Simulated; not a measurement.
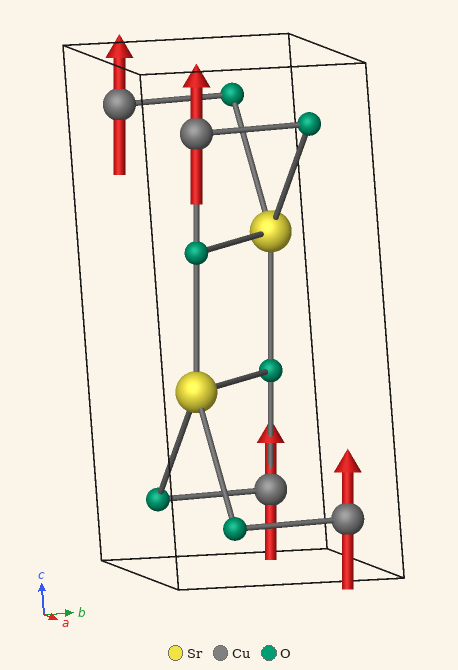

Shown here is a ball-and-stick view of the crystal, taken slightly off an axis. The cell (the run's own, in a reduced setting) is outlined; an atom on or near a face, edge or corner is repeated at each equivalent position. Arrows are the site magnetic moments above 0.25 μB (those induced on non-metal atoms are left out); longer means larger, and red and blue are up and down (without spin-orbit coupling the axis itself is arbitrary).

This is the lowest state found for SrCuO2. All computed values are from DFT, PAW plane waves, r2SCAN+U. Settings: a 500 eV plane-wave basis, k-points about 0.36 Å⁻¹ apart, Fermi-Dirac smearing of 0.1 eV, U_eff = 3.19 eV on Cu d, collinear spins.

**What do the arrows say about the order?**

Ferromagnetic (within this cell). Site moments: 2 Cu +0.7 μB. The net spin moment of the whole cell is 2.0 μB, including what lies between the atoms and on sites without an arrow.

Provenance: an entry, possibly a prediction, of the Crystallography Open Database, scaled to 100.8 % of the listed volume; not relaxed. It went into a calculation with the program.

At this level of theory the cell isn't at rest (force components up to 2.5 eV/Å), so its distances can differ from those at equilibrium, the more so the softer the solid, and its magnetic state may change on relaxation.

Time and hardware: the run behind this (8 atoms in its input) needed 3.4 min of wall time on one thread (processor not recorded). The program was a development build.
